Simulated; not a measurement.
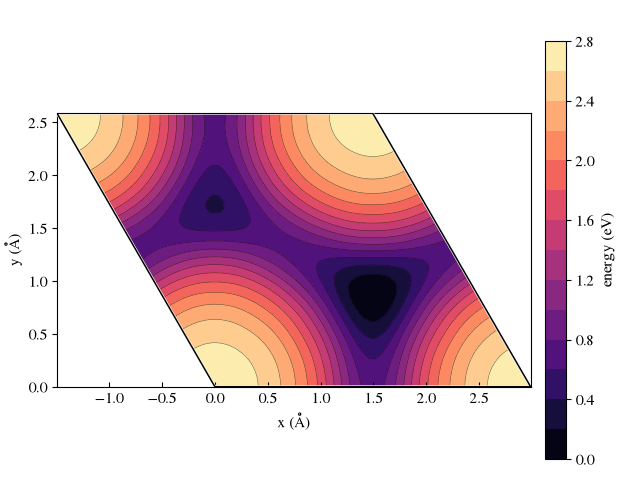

O on a Ta(111) slab cut from the Fm-3m phase, its upper half relaxed before the scan (12 atoms of substrate and one adsorbate in a 2 × 2 cell). 
- O is moved over the surface cell; relaxed at each place: the height of the adsorbate's atoms; substrate rigid; the origin of the map has the adsorbate above Ta9.
- Places are given modulo a cell vector. The map is drawn in real space over the plane of the surface.
- The scan uses a 6 × 6 grid; 10 points were computed and 26 follow by symmetry.
- Places are given in fractions of the 1 × 1 surface cell.
- All energies are given in eV relative to the lowest grid point.
- Level of theory: DFT PBE, scalar-relativistic, plane waves, PAW. Settings: cutoff 420 eV, k-mesh 6×6×1, gaussian smearing 0.1 eV, no spin polarisation.

Drawn: filled contours, the outline of one cell of the plane. Between grid points the surface is interpolated.

The lowest grid point is at a threefold hollow over a third-layer Ta atom, (4/6, 2/6) of the cell vectors. A higher local minimum lies near a threefold hollow over a second-layer Ta atom, (2/6, 4/6) of the cell vectors (0.38 eV above the lowest at that grid point). The highest grid point, the top site over a surface Ta atom, (0/6, 0/6) of the cell vectors, lies 2.73 eV above the lowest. On the interpolated surface the easiest way out of the lowest well to the well at a threefold hollow over a second-layer Ta atom, (2/6, 4/6) of the cell vectors passes a barrier of about 0.74 eV. At the lowest point the adsorbate has 3 Ta at 2.03 Å as nearest neighbours, at the highest 1 Ta at 1.79 Å. Its relaxed height above the top atom is 1.07 Å at the lowest and 1.79 Å at the highest point.

O is replaced by H; all else is set up alike.

### What will the new map look like?

The minimum (interpolated where it lies between grid points) moves from a threefold hollow over a third-layer Ta atom, (4/6, 2/6) of the cell vectors to a threefold hollow over a second-layer Ta atom, (2/6, 4/6) of the cell vectors. The span from the lowest to the highest grid point shrinks from 2.73 to 1.39 eV. The easiest pass out of the lowest well goes from about 0.74 to about 0.32 eV on the interpolated surfaces. Higher wells of the new map: a threefold hollow over a third-layer Ta atom, (4/6, 2/6) of the cell vectors, 0.10 eV up (that grid point lay 0.00 eV up before). In the new map: at the lowest point the adsorbate has 3 Ta at 2.03 Å as nearest neighbours, at the highest 1 Ta at 1.83 Å. Its relaxed height above the top atom is 1.07 Å at the lowest and 1.83 Å at the highest point.

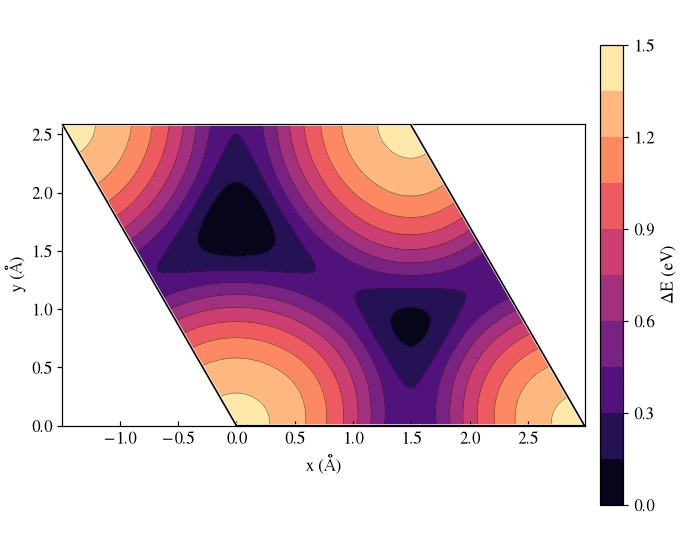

The map after the change, on a colour scale of its own. Drawn: filled contours, the outline of one cell of the plane. Between grid points the surface is interpolated.

PAW datasets: the set soft_1.

Time and hardware: of two timed runs behind this (inputs of 13 atoms), the shorter took 6.1 min of wall time and the longer 20 min, on 4 threads of AMD EPYC 7571 or Intel Xeon 6975P-C (Granite Rapids). Launch command: `dft run input.yaml --threads 4 --pin off --max-ram 12288MiB --backend cpu --events-out ev --progress --plain --runs-dir out`. The hosts were shared with other jobs. The program was a development build.
